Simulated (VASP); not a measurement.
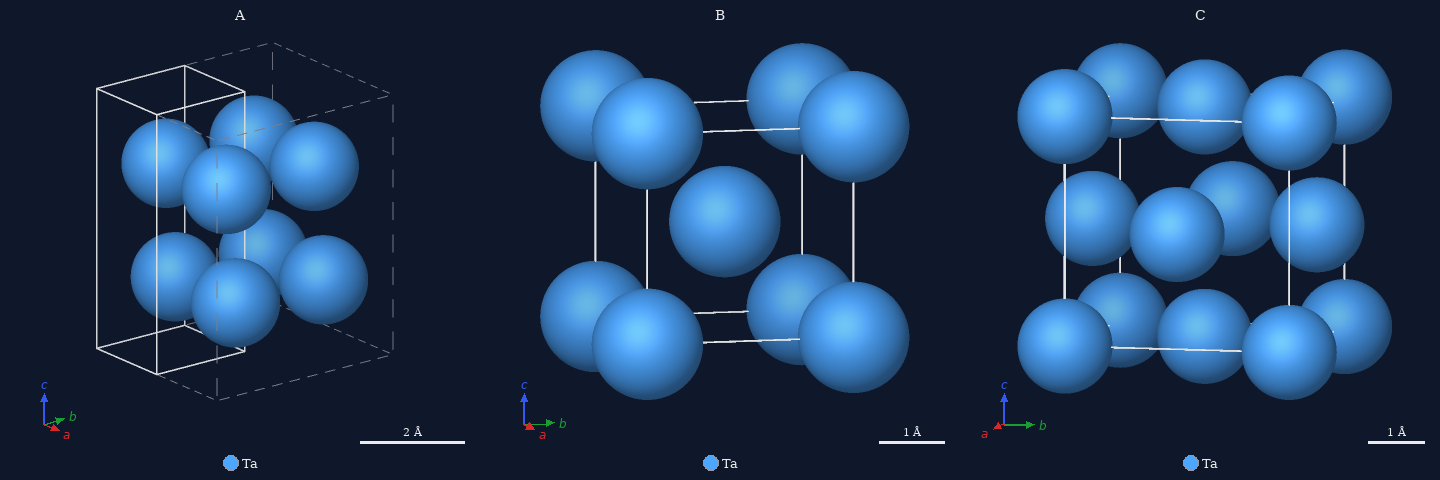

Three structures of Ta, each relaxed (cell and atoms) at zero pressure; conventional cells in solid outline, small ones repeated, each panel with its own scale. Alike in all runs: VASP 6.6.1; functional PBEsol; VASP's PAW PBE potentials, release 64 (Ta_pv); cutoff 600 eV; occupations gaussian, width 0.1 eV; no spin polarisation; no spin-orbit coupling.

### Give the type and space group of each panel.

A: hexagonal close-packed (Mg type), P6₃/mmc; B: body-centred cubic (W type), Im-3m; C: face-centred cubic (Cu type), Fm-3m.

### Rank them by energy, lowest first.

B, then C (+268 meV/atom) and A (+297 meV/atom), static energies at zero smearing.

### Collect the results in a table.

| panel | space group | E − E(lowest) (meV/atom) | volume (Å³/atom) |
| --- | --- | --- | --- |
| B | Im-3m | 0 | 17.7 |
| C | Fm-3m | 268 | 18.2 |
| A | P6₃/mmc | 297 | 18.1 |

The starts are database entries or structure types tried for this composition, and the most stable form need not be among them.

Caveat: spin-orbit coupling is left out, which matters for Ta, if less for volumes and forces than for levels.

Timing: 3 timed runs behind this (PBEsol cell relaxation) needed 19 s to 4.4 min of wall time each, on one MPI rank of Intel Xeon 6975P-C (Granite Rapids) or Intel Xeon Platinum 8559C (Emerald Rapids). Launch command: `mpirun -np 1 vasp_std > vasp.out`. The hosts were shared with other jobs, which can slow a run.
